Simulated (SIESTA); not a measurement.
# Energy of TiAl along an even scaling of the cell

System: TiAl (Pm-3m, 2 atoms in the cell).
Method: Kohn-Sham DFT of a periodic cell, LDA, PseudoDojo 0.4 standard, converted to PSML, no spin polarisation (SIESTA 5.4.2).

The 7 runs differ only in the geometry, by an even scaling of the cell at fixed fractional positions. The structure derives from a Materials Project entry.

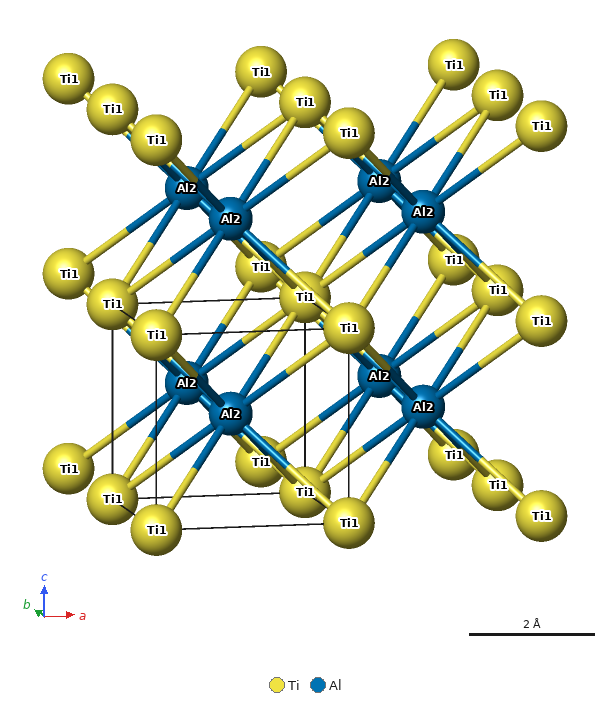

Figure 1. The structure of run 4 (ball-and-stick view of the cell of the calculation, repeated 2 × 2 × 2, seen slightly off an axis; atoms are numbered from 1 in the order of the input). An atom can appear more than once, as a periodic image.

## Input of run 4
```
SystemName                      TiAl
SystemLabel                     TiAl
NumberOfSpecies                 2
NumberOfAtoms                   2
%block ChemicalSpeciesLabel
  1  22 Ti
  2  13 Al
%endblock ChemicalSpeciesLabel

LatticeConstant                 1.0 Ang
%block LatticeVectors
     3.1790640000     0.0000000000     0.0000000000
     0.0000000000     3.1790640000     0.0000000000
     0.0000000000     0.0000000000     3.1790640000
%endblock LatticeVectors
AtomicCoordinatesFormat         Fractional
%block AtomicCoordinatesAndAtomicSpecies
     0.0000000000     0.0000000000     0.0000000000  1  Ti
     0.5000000000     0.5000000000     0.5000000000  2  Al
%endblock AtomicCoordinatesAndAtomicSpecies

%block kgrid.MonkhorstPack
    8   0   0  0.0
    0   8   0  0.0
    0   0   8  0.0
%endblock kgrid.MonkhorstPack
XC.Functional                   LDA
XC.Authors                      PW92
PAO.BasisSize                   DZP
PAO.EnergyShift                 0.003 Ry
Mesh.Cutoff                     800 Ry
OccupationFunction              FD
ElectronicTemperature           0.05 eV
MaxSCFIterations                120
SCF.MustConverge                false
SCF.Mixer.Method                Pulay
SCF.Mixer.Weight                0.25
SCF.Mixer.History               8
SCF.DM.Tolerance                5.0e-05
SCF.H.Tolerance                 1.0e-03 eV
WriteForces                     true
Charge.Mulliken                 end
BandLinesScale                  ReciprocalLatticeVectors
%block BandLines
    1    0.000000   0.000000   0.000000  \Gamma
   11    0.000000   0.500000   0.000000  X
   11    0.500000   0.500000   0.000000  M
   15    0.000000   0.000000   0.000000  \Gamma
   18    0.500000   0.500000   0.500000  R
   15    0.000000   0.500000   0.000000  X
    1    0.500000   0.500000   0.000000  M
   11    0.500000   0.500000   0.500000  R
%endblock BandLines
%block PAO.Basis
  Ti 5
  n=3 0 2
    3.157 0.000
  n=4 0 2
    8.686 0.000
  n=3 1 2
    3.575 0.000
  n=4 1 1
    8.686
  n=3 2 2
    6.229 0.000
%endblock PAO.Basis
```

Command:
```bash
siesta TiAl.fdf > TiAl.out 2>&1
```

Run 5 has the same physical settings and fractional positions; its lattice vectors (Å) are:
```
   3.200118    0.000000    0.000000
   0.000000    3.200118    0.000000
   0.000000    0.000000    3.200118
```

## Results, with one run withheld

```tsv
run	volume per atom (Å³)	free energy per atom, from the lowest run given (meV)	pressure (GPa)
1	15.101	1.05	1.84
2	15.422	0.00	−0.77
3	15.743	4.15	−3.31
4	16.065	13.12	−5.57
5	16.386	?	?
6	16.707	43.36	−9.40
7	17.028	63.95	−11.07
```

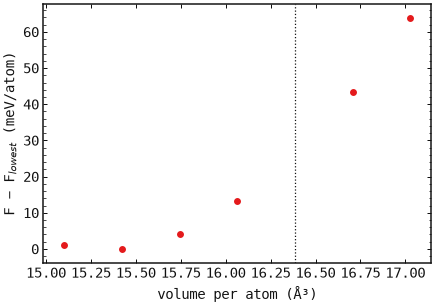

Figure 2. Free energy per atom of the runs given; the dotted line marks run 5.

Estimate the energy of run 5 from the others.

A cubic polynomial in V^(−2/3) (the Birch–Murnaghan form), fitted to the 6 runs given, misses them by at most 0.02 meV per atom. With x = V^(−2/3) − 0.15757 Å⁻², it reads F = 10.553 − 4782.4 x + 5.3023e+05 x² − 3.3849e+05 x³ (meV per atom). At run 5 it gives 26.30 meV per atom, and the run itself gives 26.35. The slope of the fit gives a pressure −dF/dV of −7.59 GPa there, and the run prints −7.55 GPa. The fit has its minimum at 15.322 Å³ per atom, where V d²F/dV² gives 128 GPa: the bulk modulus at this level, since symmetry fixes the shape and the positions.

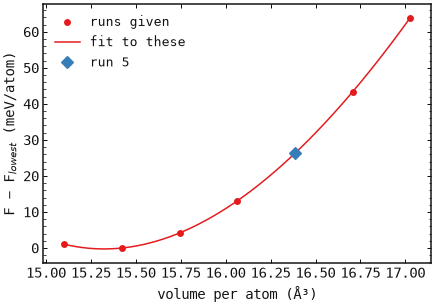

Figure 3. The fit and the withheld run.

## Some lines of the output (run 5)
```
[...]
outcell: Cell volume (Ang**3)        :     32.7716
stepf: Fermi-Dirac step function
siesta: Etot    =     -1678.662543
siesta: FreeEng =     -1678.684009
        iscf     Eharris(eV)        E_KS(eV)     FreeEng(eV)     dDmax    Ef(eV) dHmax(eV)
siesta: E_KS(eV) =            -1679.4038
siesta: E_KS - E_eggbox =     -1679.4038
siesta: Etot    =     -1679.403779
siesta: FreeEng =     -1679.428334
siesta:         Fermi =      -6.744493
siesta: Cell volume =         32.771626 Ang**3
    Orbital volume contribution        =           3.324666 eV
```

Notes: Points of doubt noted for this run: mulliken charges of long orbitals. With a small basis of atomic orbitals these values can differ much from converged plane-wave results.

Wall time of the runs with 2 atoms in the input: LDA single point (6 runs), 1.7 to 2 min each on one thread of Arm Neoverse V2; LDA band structure, 2.4 min on one thread of Arm Neoverse V1. This isn't a like-for-like benchmark. The hosts were shared, so the times are rough.
